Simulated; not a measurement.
**Geometry relaxation, with input and output: Al4N5 (part 2 of 5)**

The same run, continued: Al4N5 (slab, 9 atoms in the cell); DFT LDA, scalar-relativistic, plane waves, PAW, PAW set soft_1, spin-polarised; cutoff 420 eV, 9×9×1 k-mesh, Gaussian smearing of 0.05 eV, collinear spins. The structure derives from an entry of the Crystallography Open Database. The input holds or restrains some coordinates.

Geometry of the input (Å; fractional positions):
```
3.0887  0.0000  0.0000
-1.5443  2.6749  0.0000
0.0000  0.0000  23.4417
N  0.3333  0.6667  0.1706
Al 0.6667  0.3333  0.1955
N  0.6667  0.3333  0.2761
Al 0.3333  0.6667  0.3010
N  0.3333  0.6667  0.3838
Al 0.6667  0.3333  0.4042
N  0.6667  0.3333  0.4879
Al 0.3333  0.6667  0.5094
N  0.6667  1.3333  0.5496
```

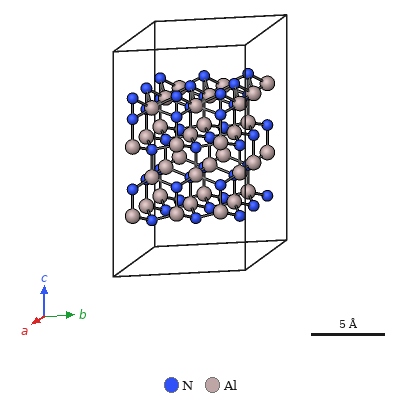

*The geometry at step 2 of the log (ball-and-stick view of the 3 × 3 repeat of the cell, with the vacuum cut short, seen slightly off an axis).*

**Output, continued**
```
SCF iter   1: F=—  HF=-3926.505029 eV  |F-HF|=—  |Δ(HF+E_count)|=         —  Δρ=3.28e-3 (↑2.35e-3 ↓3.28e-3)  dr2=6.83e-2  dr2_m=7.82e-3  M=0.512 μB ∫|m|=0.571 μB  β_m=1.20  ethr=1.85e-4  p=0.040 e·Å  D=3.72e-2 V/Å  ΔV_dip=-0.87 eV  dr2_dipole=3.36e-2  V_vac-E_F(+/−)=6.76/7.63 eV  ⟨swp⟩=1.3  Hψ=2101  notcnv=0  defer=100
efield: sawtooth ramp at fractional position 0.8401 (handed on by an earlier solve), width 0.0400; the density the first Hamiltonian is built on has a dipole p = 0.040 e·Å; the dipole correction subtracts the counter field D = 3.72e-2 V/Å, which shifts the + side's vacuum level by -0.87 eV against the − side's; the planar-averaged density in the ramp window peaks in size at 3.9e-6 e/Å³
preconditioner: auto → none  [insulator: Δε(μ)=0.056 eV  Ē_g=13.109 eV  σ=0.050 eV  W_gap=0.54  n_scr=14 (ndim 8)  ℏωp=16.2 eV  f_vac=0.495  D(μ)=3.53/eV (n_scr^D=12)  ε∞_Penn≈2.5]
SCF iter   2: F=—  HF=-3927.129362 eV  |F-HF|=—  |Δ(HF+E_count)|=   6.24e-1  Δρ=1.61e-2 (↑8.57e-3 ↓1.61e-2)  dr2=1.25e1  dr2_m=7.64e-2  M=0.980 μB ∫|m|=0.986 μB  β_m=0.08  ethr=1.85e-4  p=0.120 e·Å  D=1.12e-1 V/Å  ΔV_dip=-2.64 eV  dr2_dipole=7.89e0  V_vac-E_F(+/−)=5.34/7.97 eV  ⟨swp⟩=3.9  Hψ=1435  notcnv=0  defer=111  recentre
preconditioner: auto → LDOS  [metal: Δε(μ)=0.045 eV  Ē_g=13.070 eV  σ=0.050 eV  W_gap=0.45  n_scr=14 (ndim 8)  ℏωp=16.2 eV  f_vac=0.495  D(μ)=1.38/eV (n_scr^D=8)]
spin=Collinear: LDOS preconditioning applied to the charge; magnetization (m = ρ↑ − ρ↓) channel mixes plain (no charge-response kernel on spin).
density mixer auto → msr1: a metal under ldos (density of states about μ 0.66 of a free-electron gas's, 14 screened modes)
SCF iter   3: F=—  HF=-3926.504876 eV  |F-HF|=—  |Δ(HF+E_count)|=   6.24e-1  Δρ=2.81e-3 (↑2.07e-3 ↓2.81e-3)  dr2=4.21e-2  dr2_m=6.16e-3  M=0.516 μB ∫|m|=0.578 μB  β_m=0.02  ethr=1.85e-4  p=0.040 e·Å  D=3.71e-2 V/Å  ΔV_dip=-0.87 eV  dr2_dipole=1.99e-2  V_vac-E_F(+/−)=6.77/7.64 eV  ⟨swp⟩=3.9  Hψ=1504  notcnv=0  defer=100
SCF iter   4: F=—  HF=-3926.506327 eV  |F-HF|=—  |Δ(HF+E_count)|=   1.45e-3  Δρ=2.87e-3 (↑1.72e-3 ↓2.87e-3)  dr2=1.49e-1  dr2_m=6.09e-3  M=0.573 μB ∫|m|=0.666 μB  β_m=0.04  ethr=1.14e-4  p=0.043 e·Å  D=4.04e-2 V/Å  ΔV_dip=-0.95 eV  dr2_dipole=9.57e-2  V_vac-E_F(+/−)=6.73/7.68 eV  ⟨swp⟩=1.2  Hψ=886  notcnv=0  defer=98  recentre
SCF iter   5: F=—  HF=-3926.505320 eV  |F-HF|=—  |Δ(HF+E_count)|=   1.01e-3  Δρ=2.37e-3 (↑1.74e-3 ↓2.37e-3)  dr2=3.46e-2  dr2_m=4.60e-3  M=0.518 μB ∫|m|=0.576 μB  β_m=0.13  ethr=1.14e-4  p=0.039 e·Å  D=3.65e-2 V/Å  ΔV_dip=-0.86 eV  dr2_dipole=1.77e-2  V_vac-E_F(+/−)=6.78/7.64 eV  ⟨swp⟩=1.2  Hψ=595  notcnv=0  defer=98
SCF iter   6: F=—  HF=-3926.508571 eV  |F-HF|=—  |Δ(HF+E_count)|=   3.25e-3  Δρ=3.09e-3 (↑1.48e-3 ↓3.09e-3)  dr2=2.72e-1  dr2_m=5.47e-3  M=0.608 μB ∫|m|=0.669 μB  β_m=0.08  ethr=9.35e-5  p=0.044 e·Å  D=4.13e-2 V/Å  ΔV_dip=-0.97 eV  dr2_dipole=1.75e-1  V_vac-E_F(+/−)=6.73/7.69 eV  ⟨swp⟩=1.3  Hψ=601  notcnv=0  defer=98  recentre
SCF iter   7: F=—  HF=-3926.507818 eV  |F-HF|=—  |Δ(HF+E_count)|=   7.52e-4  Δρ=2.62e-3 (↑1.52e-3 ↓2.62e-3)  dr2=1.37e-1  dr2_m=4.17e-3  M=0.503 μB ∫|m|=0.543 μB  β_m=0.24  ethr=9.35e-5  p=0.036 e·Å  D=3.33e-2 V/Å  ΔV_dip=-0.78 eV  dr2_dipole=8.23e-2  V_vac-E_F(+/−)=6.85/7.63 eV  ⟨swp⟩=1.3  Hψ=655  notcnv=0  defer=98
SCF iter   8: F=—  HF=-3926.513249 eV  |F-HF|=—  |Δ(HF+E_count)|=   5.43e-3  Δρ=3.17e-3 (↑1.46e-3 ↓3.17e-3)  dr2=3.64e-1  dr2_m=4.08e-3  M=0.473 μB ∫|m|=0.507 μB  β_m=0.12  ethr=9.35e-5  p=0.032 e·Å  D=2.95e-2 V/Å  ΔV_dip=-0.69 eV  dr2_dipole=2.27e-1  V_vac-E_F(+/−)=6.91/7.60 eV  ⟨swp⟩=1.1  Hψ=904  notcnv=0  defer=99  recentre
SCF iter   9: F=—  HF=-3926.508661 eV  |F-HF|=—  |Δ(HF+E_count)|=   4.59e-3  Δρ=2.21e-3 (↑1.13e-3 ↓2.21e-3)  dr2=1.25e-1  dr2_m=2.64e-3  M=0.505 μB ∫|m|=0.541 μB  β_m=0.32  ethr=9.35e-5  p=0.035 e·Å  D=3.28e-2 V/Å  ΔV_dip=-0.77 eV  dr2_dipole=7.66e-2  V_vac-E_F(+/−)=6.85/7.62 eV  ⟨swp⟩=1.2  Hψ=609  notcnv=0  defer=99
SCF iter  10: F=—  HF=-3926.508223 eV  |F-HF|=—  |Δ(HF+E_count)|=   4.38e-4  Δρ=1.06e-3 (↑5.08e-4 ↓1.06e-3)  dr2=4.02e-2  dr2_m=4.05e-4  M=0.527 μB ∫|m|=0.550 μB  β_m=0.66  ethr=9.35e-5  p=0.037 e·Å  D=3.43e-2 V/Å  ΔV_dip=-0.80 eV  dr2_dipole=2.52e-2  V_vac-E_F(+/−)=6.82/7.62 eV  ⟨swp⟩=1.4  Hψ=679  notcnv=0  defer=99
SCF iter  11: F=—  HF=-3926.507837 eV  |F-HF|=—  |Δ(HF+E_count)|=   3.86e-4  Δρ=1.08e-4 (↑4.87e-5 ↓1.08e-4)  dr2=6.59e-5  dr2_m=5.00e-6  M=0.556 μB ∫|m|=0.574 μB  β_m=0.78  ethr=9.35e-5  p=0.038 e·Å  D=3.58e-2 V/Å  ΔV_dip=-0.84 eV  dr2_dipole=1.58e-5  V_vac-E_F(+/−)=6.80/7.64 eV  ⟨swp⟩=1.2  Hψ=605  notcnv=0  defer=99
SCF iter  12: F=—  HF=-3926.507818 eV  |F-HF|=—  |Δ(HF+E_count)|=   1.92e-5  Δρ=1.15e-4 (↑4.93e-5 ↓1.15e-4)  dr2=6.03e-4  dr2_m=4.50e-6  M=0.555 μB ∫|m|=0.574 μB  β_m=0.78  ethr=1.78e-7  p=0.038 e·Å  D=3.58e-2 V/Å  ΔV_dip=-0.84 eV  dr2_dipole=3.70e-4  V_vac-E_F(+/−)=6.80/7.64 eV  ⟨swp⟩=15.4  Hψ=4267  notcnv=0
SCF iter  13: F=—  HF=-3926.507823 eV  |F-HF|=—  |Δ(HF+E_count)|=   4.80e-6  Δρ=1.48e-4 (↑9.33e-5 ↓1.48e-4)  dr2=9.43e-4  dr2_m=8.59e-6  M=0.563 μB ∫|m|=0.581 μB  β_m=0.80  ethr=1.78e-7  p=0.039 e·Å  D=3.62e-2 V/Å  ΔV_dip=-0.85 eV  dr2_dipole=5.90e-4  V_vac-E_F(+/−)=6.80/7.65 eV  ⟨swp⟩=1.0  Hψ=596  notcnv=0
iter 14 did not close the SCF: its close was put off for a magnetic moment that had not settled (scf_convergence_deferred on its scf_iter line)
SCF iter  14: F=-3926.507814 eV  HF=-3926.507815 eV  |F-HF|=1.03e-6  |Δ(HF+E_count)|=   7.08e-6  Δρ=2.34e-5 (↑1.73e-5 ↓2.34e-5)  dr2=1.28e-6  dr2_m=5.71e-7  M=0.560 μB ∫|m|=0.578 μB  β_m=0.75  ethr=1.78e-7  p=0.039 e·Å  D=3.60e-2 V/Å  ΔV_dip=-0.84 eV  dr2_dipole=2.86e-7  V_vac-E_F(+/−)=6.80/7.64 eV  ⟨swp⟩=7.2  Hψ=2472  notcnv=0
iter 15 did not close the SCF: its close was put off for a magnetic moment that had not settled (scf_convergence_deferred on its scf_iter line)
SCF iter  15: F=-3926.507750 eV  HF=-3926.507816 eV  |F-HF|=6.65e-5  |Δ(HF+E_count)|=   9.19e-7  Δρ=4.43e-5 (↑4.08e-6 ↓4.43e-5)  dr2=4.16e-5  dr2_m=8.84e-7  M=0.560 μB ∫|m|=0.578 μB  β_m=0.75  ethr=3.45e-9  p=0.038 e·Å  D=3.60e-2 V/Å  ΔV_dip=-0.84 eV  dr2_dipole=2.60e-5  V_vac-E_F(+/−)=6.80/7.64 eV  ⟨swp⟩=2.7  Hψ=2150  notcnv=0
SCF iter  16: F=-3926.507710 eV  HF=-3926.507821 eV  |F-HF|=1.11e-4  |Δ(HF+E_count)|=   4.28e-6  Δρ=5.95e-5 (↑5.95e-5 ↓4.32e-5)  dr2=7.25e-5  dr2_m=2.19e-6  M=0.566 μB ∫|m|=0.585 μB  β_m=0.60  ethr=3.45e-9  p=0.039 e·Å  D=3.60e-2 V/Å  ΔV_dip=-0.84 eV  dr2_dipole=4.16e-5  V_vac-E_F(+/−)=6.80/7.65 eV  ⟨swp⟩=4.5  Hψ=2633  notcnv=0
iter 17 did not close the SCF: its close was put off for a magnetic moment that had not settled (scf_convergence_deferred on its scf_iter line)
SCF iter  17: F=-3926.507796 eV  HF=-3926.507818 eV  |F-HF|=2.16e-5  |Δ(HF+E_count)|=   2.90e-6  Δρ=3.52e-5 (↑3.52e-5 ↓2.27e-5)  dr2=1.40e-5  dr2_m=1.21e-6  M=0.564 μB ∫|m|=0.582 μB  β_m=0.80  ethr=3.45e-9  p=0.039 e·Å  D=3.60e-2 V/Å  ΔV_dip=-0.84 eV  dr2_dipole=8.46e-6  V_vac-E_F(+/−)=6.80/7.65 eV  ⟨swp⟩=3.7  Hψ=2296  notcnv=0
iter 18 did not close the SCF: its close was put off for a magnetic moment that had not settled (scf_convergence_deferred on its scf_iter line)
SCF iter  18: F=-3926.507818 eV  HF=-3926.507821 eV  |F-HF|=3.30e-6  |Δ(HF+E_count)|=   3.54e-6  Δρ=3.79e-5 (↑3.79e-5 ↓2.65e-5)  dr2=2.66e-6  dr2_m=1.80e-6  M=0.568 μB ∫|m|=0.586 μB  β_m=0.90  ethr=3.45e-9  p=0.039 e·Å  D=3.60e-2 V/Å  ΔV_dip=-0.84 eV  dr2_dipole=1.61e-6  V_vac-E_F(+/−)=6.80/7.65 eV  ⟨swp⟩=2.9  Hψ=2296  notcnv=0
iter 19 did not close the SCF: its close was put off for a magnetic moment that had not settled (scf_convergence_deferred on its scf_iter line)
SCF iter  19: F=-3926.507823 eV  HF=-3926.507823 eV  |F-HF|=1.07e-7  |Δ(HF+E_count)|=   1.46e-6  Δρ=3.59e-5 (↑3.59e-5 ↓3.07e-5)  dr2=5.60e-7  dr2_m=1.96e-6  M=0.569 μB ∫|m|=0.588 μB  β_m=0.41  ethr=3.45e-9  p=0.039 e·Å  D=3.60e-2 V/Å  ΔV_dip=-0.84 eV  dr2_dipole=3.17e-7  V_vac-E_F(+/−)=6.80/7.64 eV  ⟨swp⟩=2.5  Hψ=2001  notcnv=0
iter 20 did not close the SCF: its close was put off for a magnetic moment that had not settled (scf_convergence_deferred on its scf_iter line)
SCF iter  20: F=-3926.507819 eV  HF=-3926.507818 eV  |F-HF|=2.31e-7  |Δ(HF+E_count)|=   4.38e-6  Δρ=2.82e-5 (↑2.32e-5 ↓2.82e-5)  dr2=2.74e-7  dr2_m=1.16e-6  M=0.564 μB ∫|m|=0.583 μB  β_m=0.98  ethr=1.51e-9  p=0.039 e·Å  D=3.60e-2 V/Å  ΔV_dip=-0.84 eV  dr2_dipole=1.36e-7  V_vac-E_F(+/−)=6.80/7.64 eV  ⟨swp⟩=2.7  Hψ=2559  notcnv=0
SCF iter  21: F=-3926.507810 eV  HF=-3926.507815 eV  |F-HF|=4.65e-6  |Δ(HF+E_count)|=   3.77e-6  Δρ=1.77e-5 (↑1.77e-5 ↓1.43e-5)  dr2=3.09e-6  dr2_m=3.92e-7  M=0.558 μB ∫|m|=0.576 μB  ethr=7.41e-10  p=0.039 e·Å  D=3.60e-2 V/Å  ΔV_dip=-0.84 eV  dr2_dipole=1.84e-6  V_vac-E_F(+/−)=6.80/7.65 eV  ⟨swp⟩=3.7  Hψ=2903  notcnv=0
The SCF converged. Along the directions that its mixing steps explored, a Ritz value of the dielectric operator 1 − χ₀K read negative at each of the last 4 readings (its real part and the size of its imaginary part sum to between -0.096 and -0.064).
SCF 2 converged in 21 iterations: F = -3926.507810 eV  dr2 = 3.09e-6
  greatest PAW one-centre occupation: 0.816 electrons in one spin orbital (limit 2), on the N atom at site 8 (counted from 0), in its partial waves of l = 0
relax step   2: F+E_penalty+E_count = -3926.50780999 eV  Δ(F+E_penalty+E_count) = -3.458e-2 eV  max|allowed force component| = 1.122e0 eV/Å  Δτ_max = 0.0241 Å  (21 SCF iters, dr2 threshold 1.00e-4 eV, accepted)
iter 1 solved again at ethr=4.72e-4 eV; its pass at ethr=3.10e-3 eV (dr2=1.75e-1 eV) is discarded
```

Cost: a run of the LDA relaxation behind this (9 atoms in its input) took 2.7 min of wall time on one thread of Arm Neoverse V1, with a peak memory of 0.41 GiB. The command was `dft run input.yaml --threads 1 --pin off --max-ram 3072MiB --backend cpu --events-out ev --progress --plain --runs-dir out`. The host was shared, and the program was a development build.
